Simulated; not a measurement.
System: HfRh3.

Input file:

```
crystal:
  lattice:
    - [3.9117822, 0.0, 0.0]
    - [0.0, 3.9117822, 0.0]
    - [0.0, 0.0, 3.9117822]
  atoms:
    - { symbol: Hf, position: [0.0, 0.0, 0.0] }
    - { symbol: Rh, position: [0.0, 0.5, 0.5] }
    - { symbol: Rh, position: [0.5, 0.0, 0.5] }
    - { symbol: Rh, position: [0.5, 0.5, 0.0] }
basis:
  ecutwfc: 420
kpoints:
  mp_grid: { grid: [12, 12, 12] }
hamiltonian:
  xc: pbe
scf:
  occupations: { method: gaussian, width: 0.1 }
output:
  forces: true
  stress: true
  eigenvalues: true
  write_density: true
  write_potential: true
  elf: true
  volumetric_format: npy
```

Command:

```sh
dft run input.yaml --threads 1 --pin off --max-ram 1331MiB --backend cpu --events-out ev --progress --plain --runs-dir out
```

Below, planes, directions and counts refer to the conventional cell (a = 3.91 Å, b = 3.91 Å, c = 3.91 Å, α = 90.00°, β = 90.00°, γ = 90.00°).

Space group Pm-3m; changed on purpose from its base cell (strained, and its atoms moved where the space group lets them); computed pressure about 6 GPa in this cell; computed without spin polarisation.

Level of theory: DFT PBE, scalar-relativistic, plane waves, PAW.

Predict the valence pseudo-density and electron localisation function between the atoms.

Hf–Rh (2.77 Å): ρ at the midpoint is about 0.32 e/Å³; the ELF is about 0.25 at the midpoint: no shared electron pair shows on this line.
Rh–Rh (2.77 Å): the density is about 0.34 e/Å³ at the midpoint; the ELF is about 0.30 at the midpoint: no localised pair shows between them.

Does the calculation make it a metal, or give it a gap?

It is gapless in this calculation (a metal or semimetal).

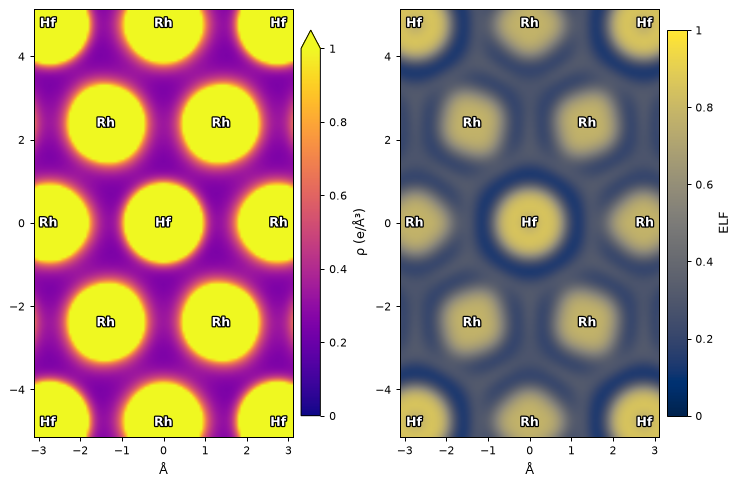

Computed valence pseudo-density and electron localisation function on the (111) plane of the conventional cell, in this order. 

The PBE single point behind this (4 atoms in its input) took 26 s of wall time on one thread (processor not recorded). The program was a development build.
